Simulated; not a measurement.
## GeSi$_{7}$: 5 runs along one coordinate

System: GeSi$_{7}$ (P1, 8 atoms in the cell).
Method: DFT PBE, scalar-relativistic, plane waves, PAW, PAW set soft_1, no spin polarisation.

The 5 runs differ only in the geometry, by a strain of the cell at fixed fractional positions. Against run 3, the strain is εxy = 0.05 η, εyy = 0.05 η, εyz = 0.99 η and εzz = 0.05 η. The structure derives from a Materials Project entry.

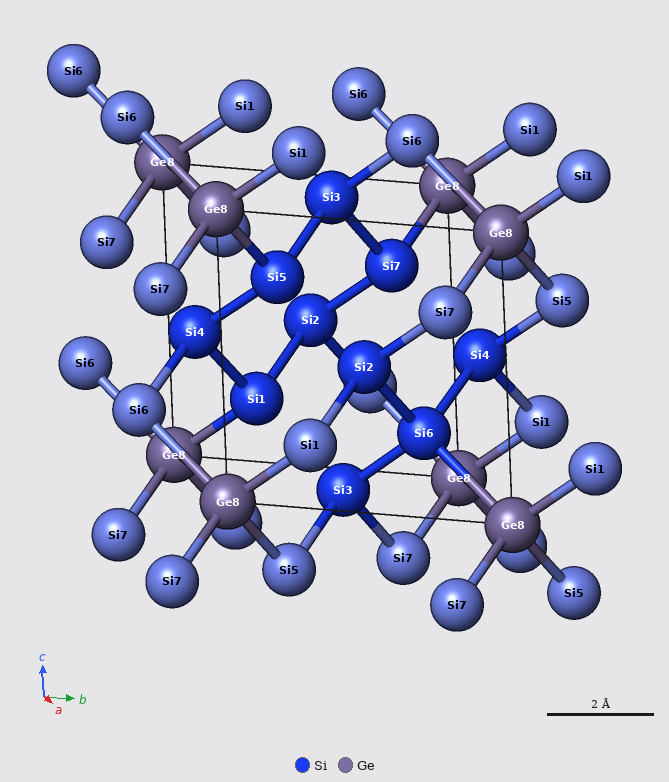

Figure 1. The structure of run 3 (ball-and-stick view of the cell of the calculation, seen slightly off an axis; neighbours outside the cell are drawn fainter; atoms are numbered from 1 in the order of the input). An atom can appear more than once, as a periodic image.

## Input of run 3
```yaml
crystal:
  lattice:
    - [5.5004985677, 0.0, -0.6050548424]
    - [0.0, 5.5004985677, -0.3025274212]
    - [-0.6050548424, -0.3025274212, 5.5004985677]
  atoms:
    - { symbol: Si, position: [0.2529043757, 0.2529043757, 0.2529043757] }
    - { symbol: Si, position: [0.0, 0.5, 0.5] }
    - { symbol: Si, position: [0.5, 0.5, 0.0] }
    - { symbol: Si, position: [0.5, 0.0, 0.5] }
    - { symbol: Si, position: [0.7470956243, 0.2529043757, 0.7470956243] }
    - { symbol: Si, position: [0.7470956243, 0.7470956243, 0.2529043757] }
    - { symbol: Si, position: [0.2529043757, 0.7470956243, 0.7470956243] }
    - { symbol: Ge, position: [0.0, 0.0, 0.0] }
basis:
  ecutwfc: 420
kpoints:
  mp_grid: { grid: [6, 6, 6] }
hamiltonian:
  xc: pbe
  pseudopotentials: { kind: paw, paw: { folder: soft_1 } }
scf:
  occupations: { method: gaussian, width: 0.05 }
output:
  forces: true
  stress: true
  eigenvalues: true
```

Command:
```bash
dft run input.yaml --threads 2 --pin off --max-ram 4096MiB --backend cpu --events-out ev --progress --plain --runs-dir out
```

Run 2 differs from it as follows:
```diff
-    - [0.0, 5.5004985677, -0.3025274212]
-    - [-0.6050548424, -0.3025274212, 5.5004985677]
+    - [0.0, 5.5004985677, -0.4537911318]
+    - [-0.6050548424, -0.4537911318, 5.5004985677]
```

## Results, with one run withheld

| run | strain parameter η (%) | free energy per atom, from the lowest run given (meV) | pressure (GPa) |
| --- | --- | --- | --- |
| 1 | −5.5845 | 353.31 | 11.70 |
| 2 | −2.7922 | ? | ? |
| 3 | 0.0000 | 87.56 | 6.99 |
| 4 | 2.7922 | 21.84 | 5.77 |
| 5 | 5.5845 | 0.00 | 5.36 |

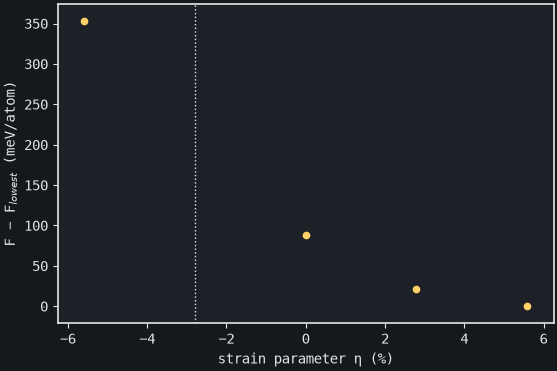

Figure 2. Free energy per atom of the runs given; the dotted line marks run 2.

Fit the runs given and predict run 2.

A quadratic polynomial in the coordinate, fitted to the 4 runs given, misses them by at most 0.19 meV per atom. With x = η − 0.6980, it reads F = 67.021 − 27.642 x + 2.8529 x² (meV per atom). At run 2 it gives 198.25 meV per atom, and the run itself gives 197.79. The fit has its minimum at η = 5.5425 %.

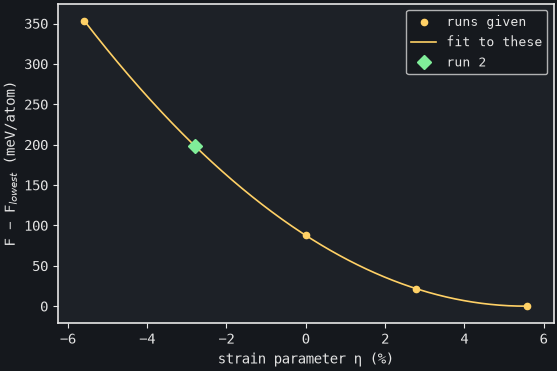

Figure 3. The fit and the withheld run.

## Output, shortened to warnings, some set-up lines, iterations and results (run 2)
```
Basis set: ecut = 420 eV, 3189 PW (Γ), exchange–correlation on 80×80×80 points (8 copies of the dense FFT grid, shifted against one another)
Symmetry: 1 space group operations
k-points: 112 of 216 (time reversal used)
Initial density: superposition of atomic densities (chi_scale 0.1, normalization cell, long waves kept (reshape's long-wave potential 0.01 eV rms))
[...]
SCF iter   1: F=—  HF=-8742.941081 eV  |F-HF|=—  |Δ(HF+E_count)|=         —  Δρ=5.03e-2  dr2=4.63e0  ethr=3.10e-3  ⟨swp⟩=9.6  Hψ=20500  notcnv=0  defer=4
SCF iter   2: F=—  HF=-8742.043024 eV  |F-HF|=—  |Δ(HF+E_count)|=   8.98e-1  Δρ=3.00e-2  dr2=1.79e0  ethr=3.10e-3  ⟨swp⟩=3.2  Hψ=6374  notcnv=0  defer=292
SCF iter   3: F=—  HF=-8741.539228 eV  |F-HF|=—  |Δ(HF+E_count)|=   5.04e-1  Δρ=4.30e-3  dr2=3.59e-2  ethr=3.10e-3  ⟨swp⟩=2.7  Hψ=5673  notcnv=0  defer=290
SCF iter   4: F=—  HF=-8741.531793 eV  |F-HF|=—  |Δ(HF+E_count)|=   7.43e-3  Δρ=2.42e-3  dr2=1.32e-2  ethr=8.55e-5  ⟨swp⟩=2.2  Hψ=7118  notcnv=0  defer=296
SCF iter   5: F=—  HF=-8741.533728 eV  |F-HF|=—  |Δ(HF+E_count)|=   1.93e-3  Δρ=9.64e-4  dr2=2.88e-3  ethr=3.14e-5  ⟨swp⟩=3.0  Hψ=5311  notcnv=0  defer=296
SCF iter   6: F=—  HF=-8741.534764 eV  |F-HF|=—  |Δ(HF+E_count)|=   1.04e-3  Δρ=2.55e-4  dr2=2.09e-4  ethr=6.85e-6  ⟨swp⟩=2.0  Hψ=5245  notcnv=0  defer=296
SCF iter   7: F=—  HF=-8741.534874 eV  |F-HF|=—  |Δ(HF+E_count)|=   1.11e-4  Δρ=3.81e-5  dr2=3.35e-6  ethr=4.97e-7  ⟨swp⟩=2.0  Hψ=5307  notcnv=0  defer=296
SCF iter   8: F=—  HF=-8741.534992 eV  |F-HF|=—  |Δ(HF+E_count)|=   1.17e-4  Δρ=8.09e-6  dr2=1.47e-7  ethr=7.98e-9  ⟨swp⟩=2.0  Hψ=4779  notcnv=0  defer=296
SCF iter   9: F=-8741.534992 eV  HF=-8741.534992 eV  |F-HF|=1.77e-9  |Δ(HF+E_count)|=   1.54e-7  Δρ=2.02e-6  dr2=1.06e-8  ethr=2.38e-10  ⟨swp⟩=14.3  Hψ=18546  notcnv=0
SCF 1 converged in 9 iterations: F = -8741.534992 eV  dr2 = 1.06e-8
SCF converged after 9 iterations
Free energy (F): -8741.534992 eV
Harris-Foulkes:  -8741.534992 eV  (|F-HF|=1.77e-9)
Internal energy: -8741.533545 eV  (E = F + TS)
E sigma→0 (E₀):  -8741.534269 eV
Entropy (-TS):   -0.001447 eV (-0.181 meV/atom)
Fermi energy:    6.530767 eV
--- Per-component energies (eV) ---
  E_band       = -133.728490
  E_kinetic    = 381.894081
  E_local      = -3013.517879  (includes V_loc(G=0)·N_el)
  E_nonlocal   = 380.810905
  E_hartree    = 1410.043555
  E_xc         = -468.370828
  E_vxc        = -401.036706  (∫ρ·V_xc dr)
  E_paw        = -5594.034321  (= ΣΔE_a)
  E_vpaw       = -301.967616  (= ΣTr[D̂ρ^β])
  E_aug_tail   = 0.000291  (compensation charges beyond the density's cutoff)
  E_ewald      = -1838.359349
  E_smearing   = -0.001447  (= −TS)
  E_closure    = 0.000000  (closes the sum)
  Σ components = -8741.534992   (vs F -8741.534992, Δ=0.00e0)
--- Forces (eV/Å), atoms counted from 1 ---
  atom   1  Si     2.09139108     2.67317849     1.82425562
  atom   2  Si    -2.02777352    -2.60113962    -1.67595567
  atom   3  Si    -2.03659277    -2.62100619    -1.85631931
  atom   4  Si    -2.00590448    -2.60265398    -1.66997899
  atom   5  Si     1.94405333     2.69289369     1.63769561
  atom   6  Si     2.01538323     2.61391927     1.82240765
  atom   7  Si     2.11075338     2.56084096     1.65413406
  atom   8  Ge    -2.09134170    -2.71607017    -1.73623488
  max |Σ_I F_I| component: 3.75e-5 eV/Å
--- Stress (GPa, compression-positive) ---
        8.881668       8.247861      22.424155
        8.247861       8.640800      17.376865
       22.424156      17.376866       9.337100
  P = ⅓ Tr σ = 8.9532 GPa (89.532 kbar)
```

Timing: 5 timed runs behind this (PBE single point; inputs of 8 atoms) needed 7.6 to 15 s of wall time each (median 14 s), on 2 threads of Intel Xeon 6975P-C (Granite Rapids). The hosts were shared, so the times are rough. The program was a development build.
